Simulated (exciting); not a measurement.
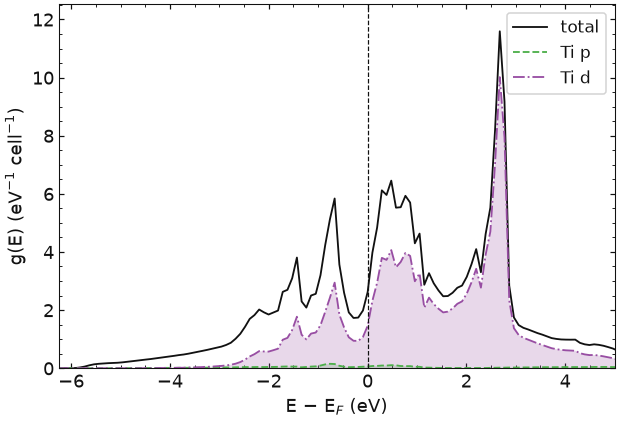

Density of states. Energies are counted from the Fermi level. The partial curves are projected inside the muffin-tin spheres; the rest of the total lies in parts that aren't drawn and between the spheres.

System: hcp Ti, space group P6_3/mmc, 2 atoms in the cell, volume scaled by a factor 1.15.

```cif
data_structure
_symmetry_space_group_name_H-M 'P6_3/mmc'
_symmetry_Int_Tables_number 194
_cell_length_a 3.0907
_cell_length_b 3.0907
_cell_length_c 4.9032
_cell_angle_alpha 90.000
_cell_angle_beta 90.000
_cell_angle_gamma 120.000
_cell_volume 40.56
loop_
_atom_site_label
_atom_site_type_symbol
_atom_site_symmetry_multiplicity
_atom_site_Wyckoff_symbol
_atom_site_fract_x
_atom_site_fract_y
_atom_site_fract_z
_atom_site_occupancy
Ti1 Ti 2 c 0.66667 0.33333 0.75000 1
```

Level of theory: PBE, all-electron LAPW+lo, shipped species files, valence relativity iora*, collinear spin, ferromagnetic start that ends with little or no moment, no spin-orbit coupling, 7×7×4 k mesh in the self-consistent step, Methfessel-Paxton smearing of 0.05 eV; code exciting sodium.

**What is the density of states at the Fermi level?**

It is a metal. The density of states is about 2.8 per eV and cell at the Fermi level (mean within 0.1 eV) and changes fast nearby: within 0.3 eV it runs from 1.7 to 6.1 per eV and cell.

**Where is the tallest peak in the window, and which states make it?**

The tallest peak in the window is at 2.7 eV; by projected weight it is Ti d almost alone (inside the spheres).

The density of states comes from the program's own step for it, whose mesh and broadening can differ from those of the self-consistent step. The k mesh is thin for a metal, so its Fermi level is uncertain. The k mesh is thin for a density of states, so fine features aren't converged.

Cost: the exciting run behind this (2 atoms in its input) took 3.5 min on one thread of Arm Neoverse V1. Launch command: `OMP_NUM_THREADS=1 exciting_smp`. The host was shared with other jobs.
